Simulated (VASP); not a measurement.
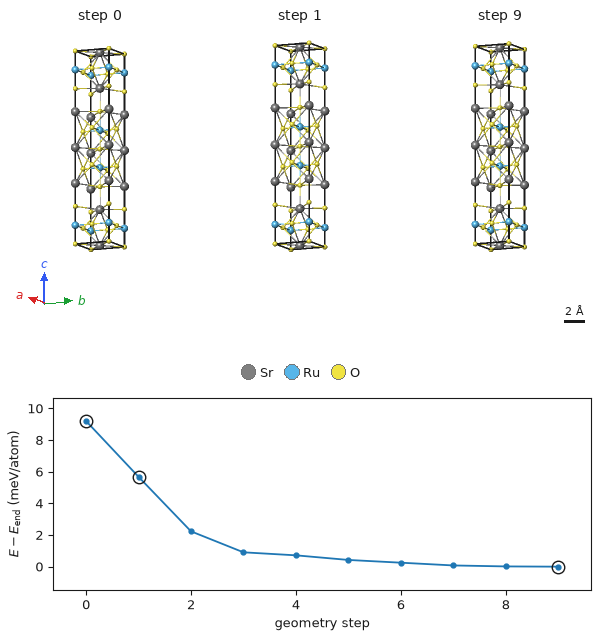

Frames of a relaxation of solid Sr3Ru2O7 (set up in I4/mmm), marked on the history of the run. The picture is a ball-and-stick view of the conventional cell (2 times the calculation's cell), seen from a free direction. Lengths and directions refer to the drawn axes.

The run lets cell and atoms move.

Method: Kohn-Sham DFT of a periodic cell, PBE, VASP PAW PBE potentials, recommended in VASP 6.6.1.

Input
```
ALGO = Normal
EDIFF = 1E-6
EDIFFG = -0.01
ENCUT = 520
GGA = PE
IBRION = 2
ISIF = 3
ISMEAR = 0
KPAR = 4
LASPH = T
LCHARG = F
LREAL = F
LWAVE = F
NELM = 120
NSW = 90
PREC = Accurate
SIGMA = 0.1
```

Command:
```bash
cat potpaw_PBE.64/Sr_sv/POTCAR potpaw_PBE.64/Ru_pv/POTCAR potpaw_PBE.64/O/POTCAR > POTCAR
mpirun -np 4 vasp_std > vasp.out
```

### What happens along the run?

The run was cut off at its time limit before it had confirmed the relaxation, so the last structure need not be the relaxed one. The largest moves relative to the cell, 0.039 Å, are those of O atoms. By element the largest moves are O 0.039 Å, Ru 0.036 Å, Sr 0.018 Å. The drawn cell changes as follows: a = b 3.890 → 3.893 Å (+0.1 %), c 20.552 → 21.053 Å (+2.4 %); the volume changes by +2.6 %. Near-neighbour distances that change, for instance: O–Ru 1.998 → 2.082 Å, O–Sr 2.772 → 2.836 Å, Ru–Sr 3.400 → 3.451 Å, O–Ru 2.014 → 2.056 Å. Bond angles that change, for instance: Sr–O–Sr 89.1° → 86.7°. The space group stays I4/mmm (No. 139). The energy falls by 9.2 meV per atom in 9 geometry steps. The largest force component goes from 0.53 to 0.029 eV/Å. The pressure goes from 4.39 to −0.02 GPa. From step 0 to 1: O atoms move most (0.03 Å), volume +5.2 %, energy −3.5 meV per atom. From step 1 to 9: O atoms move most (0.03 Å), volume −2.5 %, energy −5.7 meV per atom.

```tsv
step	E − E(0), meV/atom	largest force component, eV/Å	pressure, GPa	volume, Å³/atom
0	0.00	0.5306	4.39	12.960
1	-3.52	0.2596	-3.84	13.637
2	-6.97	0.2527	-0.64	13.349
3	-8.30	0.1174	-0.18	13.310
4	-8.49	0.1238	0.09	13.290
5	-8.78	0.0827	-0.02	13.297
6	-8.95	0.1653	-0.19	13.309
7	-9.13	0.0915	-0.06	13.299
8	-9.19	0.0398	0.08	13.288
9	-9.21	0.0287	-0.02	13.294
```

Run time: the PBE cell relaxation behind this (12 atoms in its input) was stopped at its time limit after 2.1 h of wall time on 4 MPI ranks of Intel Xeon Platinum 8488C (Sapphire Rapids). The host was shared, so the time is rough.
